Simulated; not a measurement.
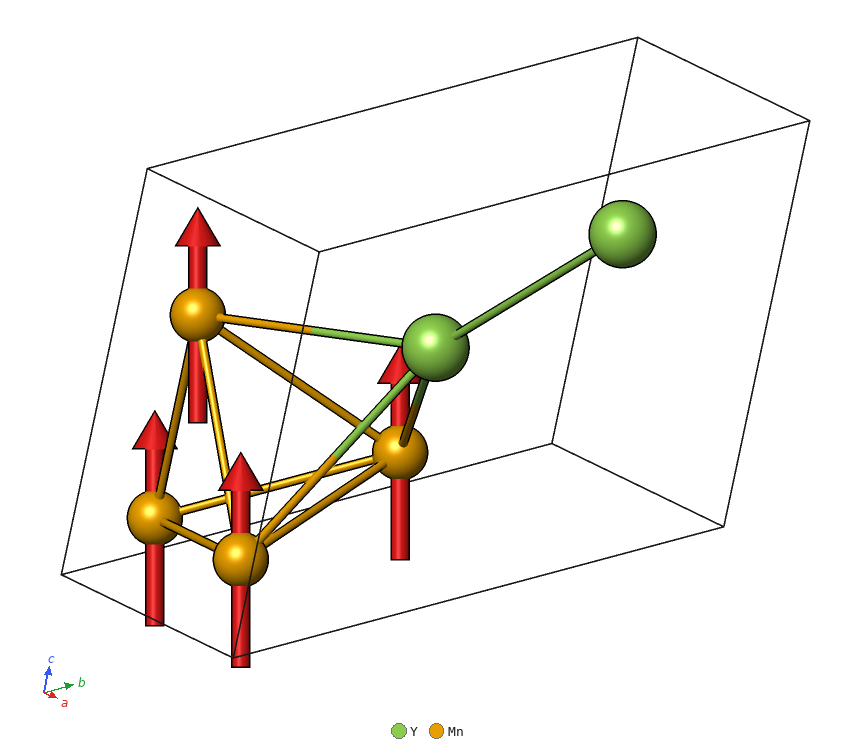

We look at a ball-and-stick model of the crystal slightly off an axis. The edges of the simulation cell are marked. Arrows are the site magnetic moments above 0.25 μB; longer means larger, and red and blue are up and down (without spin-orbit coupling the axis itself is arbitrary).

This is the state reached for YMn2. The calculation used DFT PBE, scalar-relativistic, plane waves, PAW, with a cutoff energy of 420 eV, an 8×8×8 grid in reciprocal space, Gaussian smearing of 0.1 eV, collinear spins.

### Read the magnetic state from the picture.

Parallel main moments (within this cell). Site moments: 4 Mn +0.5 μB. The net spin moment of the whole cell is 1.6 μB.

The structure was taken from a structure as deposited in the Crystallography Open Database. What is shown is the relaxed result from the program, DFT PBE, scalar-relativistic, plane waves, PAW.

The PBE cell relaxation behind this (6 atoms in its input) took 5 min of wall time on one thread of Arm Neoverse V1, with a peak memory of 0.61 GiB. The host was shared, so the time is rough. The program was a development build.
